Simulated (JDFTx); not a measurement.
## A series of single points on Tc

System: Tc (Fm-3m, 1 atom in the cell).
Method: Kohn-Sham DFT of a periodic cell, PBE, PseudoDojo-SR-PBE-0.5-standard, no spin polarisation (JDFTx 1.7.0 (patched build)).

The 7 runs differ only in the geometry, by an even scaling of the cell at fixed fractional positions. The structure derives from an entry of the Crystallography Open Database.

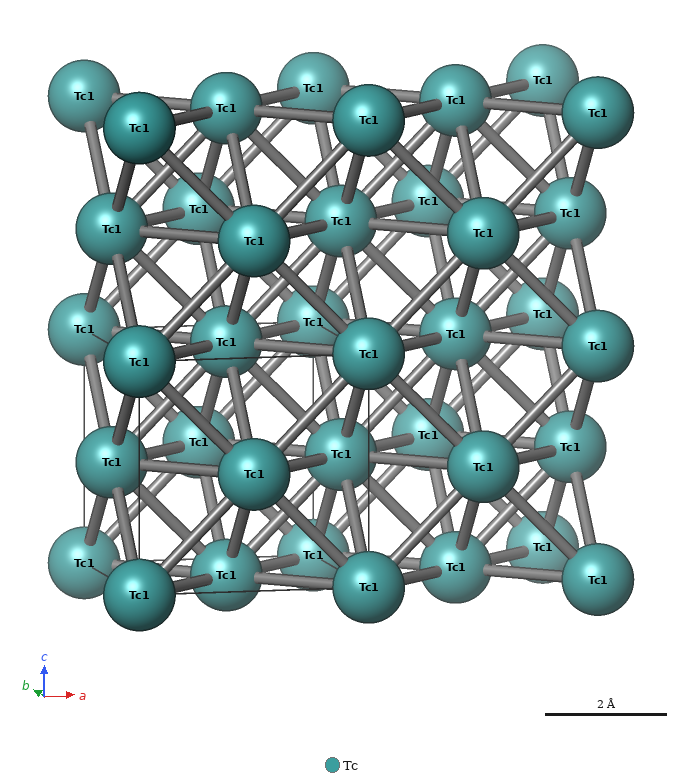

Figure 1. The structure of run 4 (ball-and-stick view of the cell 4 times as large as that of the calculation, set on its symmetry axes, repeated 2 × 1 × 2, seen slightly off an axis; atoms are numbered from 1 in the order of the input).

## Input of run 4
```
lattice \
    0.0000000000     3.6849659430     3.6849659430 \
    3.6849659430     0.0000000000     3.6849659430 \
    3.6849659430     3.6849659430     0.0000000000
coords-type Lattice
ion Tc     0.0000000000     0.0000000000     0.0000000000 1

ion-species pseudo/Tc.upf
elec-cutoff 42
elec-ex-corr gga-PBE
kpoint-folding 12 12 12
elec-smearing Fermi 0.0018374661
elec-n-bands 13
electronic-SCF nIterations 100 energyDiffThreshold 1e-08
electronic-minimize nIterations 30 energyDiffThreshold 1e-7
forces-output-coords Cartesian

dump-name run.$VAR
dump End Ecomponents EigStats BandEigs Kpoints Forces Stress ElecDensity Dtot KEdensity
```

Command:
```bash
jdftx -c 1 -i Tc.in -o Tc.out
```

Lattice vectors (Å) and fractional positions of run 4:
```
   0.000000    1.950000    1.950000
   1.950000    0.000000    1.950000
   1.950000    1.950000    0.000000
Tc  0.000000  0.000000  0.000000
```

Run 6 differs from it as follows:
```diff
-    0.0000000000     3.6849659430     3.6849659430 \
-    3.6849659430     0.0000000000     3.6849659430 \
-    3.6849659430     3.6849659430     0.0000000000
+    0.0000000000     3.7334578978     3.7334578978 \
+    3.7334578978     0.0000000000     3.7334578978 \
+    3.7334578978     3.7334578978     0.0000000000
```

## Results, with one run withheld

```csv
run,volume per atom (Å³),"free energy per atom, from the lowest run given (meV)",pressure (GPa)
1,13.940,23.43,13.29
2,14.237,5.45,6.16
3,14.533,0.00,−0.23
4,14.830,5.75,−5.94
5,15.126,21.49,−11.05
6,15.423,?,?
7,15.720,78.82,−19.66
```

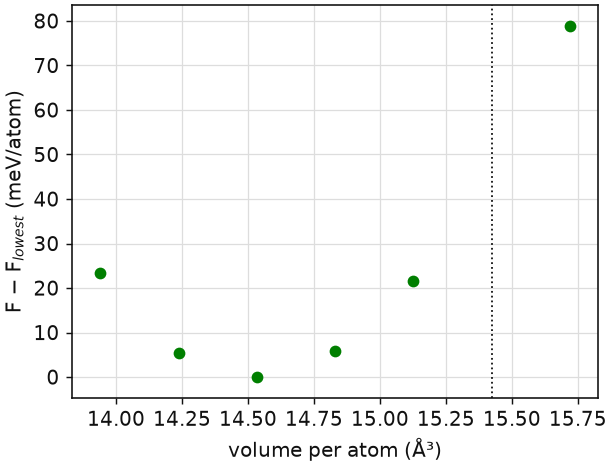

Figure 2. Free energy per atom of the runs given; the dotted line marks run 6.

Estimate the energy of run 6 from the others.

A cubic polynomial in V^(−2/3) (the Birch–Murnaghan form), fitted to the 6 runs given, misses them by at most 0.02 meV per atom. With x = V^(−2/3) − 0.16655 Å⁻², it reads F = 2.2243 − 3080.6 x + 1.0647e+06 x² + 1.8481e+06 x³ (meV per atom). At run 6 it gives 46.16 meV per atom, and the run itself gives 46.17. The slope of the fit gives a pressure −dF/dV of −15.55 GPa there, and the run prints −15.62 GPa. The two needn't agree exactly: the fit is approximate, and the printed stress carries an error of its own. The fit has its minimum at 14.523 Å³ per atom, where V d²F/dV² gives 297 GPa: the bulk modulus at this level, since symmetry fixes the shape and the positions.

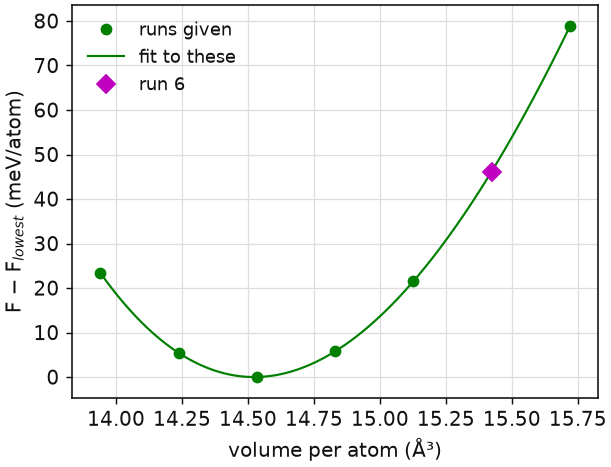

Figure 3. The fit and the withheld run.

## Some lines of the output (run 6)
```
[...]
unit cell volume = 104.079
     Etot =      -81.1343493589894820
        F =      -81.1347231498474741
	HOMO-LUMO gap: +0.001335
	Optical gap  : +0.010343 at state 54 ( [ +0.083333 +0.250000 -0.166667 ] spin 0 )
```

Cost: 7 timed runs behind this (PBE equation of state) took 22 to 25 s of wall time each (median 24 s), on one thread of Arm Neoverse V2. The hosts were shared with other jobs.
